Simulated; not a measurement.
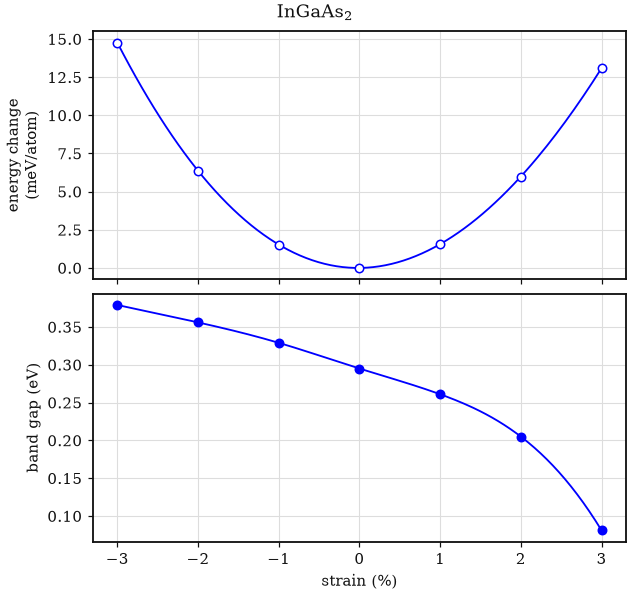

The picture above shows the energy change and band gap against strain for InGaAs₂, space group P-4m2 (No. 115).

Structure:
```xyz
4
Lattice="4.1533 0.0000 0.0000 0.0000 4.1533 0.0000 0.0000 0.0000 5.9223" Properties=species:S:1:pos:R:3 pbc="T T T"
In    0.0000    0.0000    2.9612
Ga    2.0766    2.0766    0.0000
As    2.0766    0.0000    4.5595
As    0.0000    2.0766    1.3628
```

Calculation: energy, stress and cell of a relaxed crystal along a series of strains, atoms and what the cell freedom names relaxed within the symmetry; plane waves with PAW datasets, Γ-centred k mesh; energies extrapolated to zero smearing. Level: r2SCAN, no spin polarisation.

wave cutoff 500 eV; k mesh 8×8×6; occupations Gaussian; smearing width 0.01 eV; strain kind biaxial in the ab plane; cell freedom length and tilt of c free.

> Is the starting structure at a minimum along this coordinate?

Yes: the energy rises on both sides of the starting structure, which is therefore a minimum along this path.

> Does the gap close anywhere in the range?

It stays open and runs from 0.379 eV at strain −3 % to 0.081 eV at 3 %.

Keep in mind: a crossing between the sampled k points may be missed.

Wall time of the runs with 4 atoms in the input: r2SCAN single point, 36 s on one thread of Intel Xeon Platinum 8375C (Ice Lake); r2SCAN cell relaxation (6 runs), 99 s to 2.2 min each on one thread of Intel Xeon Platinum 8488C (Sapphire Rapids). This isn't a like-for-like benchmark. The hosts were shared with other jobs. The program was a development build.
